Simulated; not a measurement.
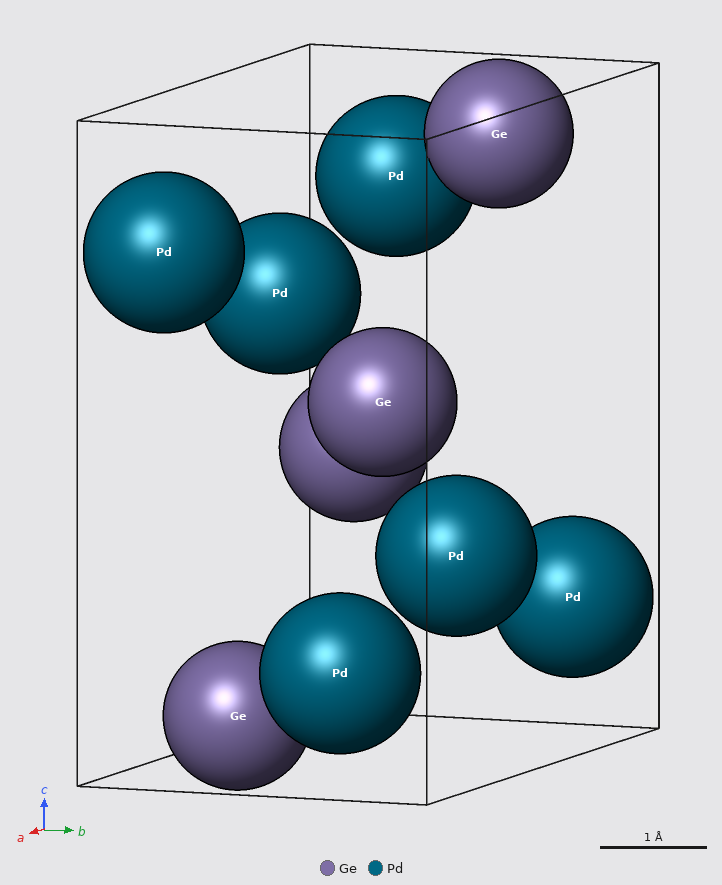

A spheres-only picture of a crystal structure, seen slightly off an axis. Lines trace the edges of the conventional unit cell. Cell: a = 5.87 Å, b = 3.56 Å, c = 6.35 Å, α = 90.00°, β = 90.00°, γ = 90.00°.

Origin of the cell: a structure as deposited in the Crystallography Open Database. Earlier steps of the study may have refined or changed the cell and positions. It went into a calculation with the program.

> Notes on the structure:

Chemical formula GePd. The symmetry is that of Pnma (No. 62), on a primitive orthorhombic lattice. One cell contains 4 Ge, 4 Pd, 8 atoms in all. Every Ge atom has six Pd at about 2.5 to 2.7 Å as neighbours. Each Pd has six Ge at about 2.5 to 2.7 Å. Some metal-metal contacts may not be counted.

Calculation details: DFT PBE, scalar-relativistic, plane waves, PAW; a cutoff energy of 420 eV, k-points on a 6×10×6 grid, Gaussian smearing of 0.1 eV, no spin polarisation.

> Metal or not?

No gap: in this calculation bands cross the Fermi level.

> How charged are the atoms, by the Bader scheme?

Ge +0.37 e; Pd -0.37 e.

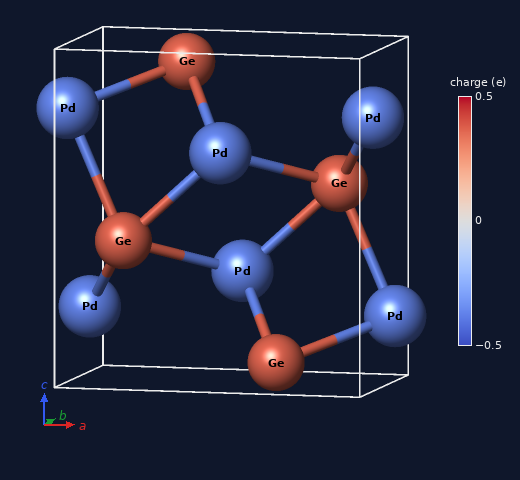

The atoms coloured by those charges. The run's cell of 8 atoms is drawn.

> Can this geometry be taken as optimised?

Yes. All forces vanish to within 0.01 eV/Å. The pressure is 0.0 GPa, close to zero.

Run time: the PBE single point behind this (8 atoms in its input) took 2 min of wall time on 2 threads of Arm Neoverse V2, with a peak memory of 1.5 GiB. Launch command: `dft run input.yaml --threads 2 --pin off --max-ram 5120MiB --backend cpu --events-out ev --progress --plain --runs-dir out`. The host was shared, so the time is rough. The program was a development build.
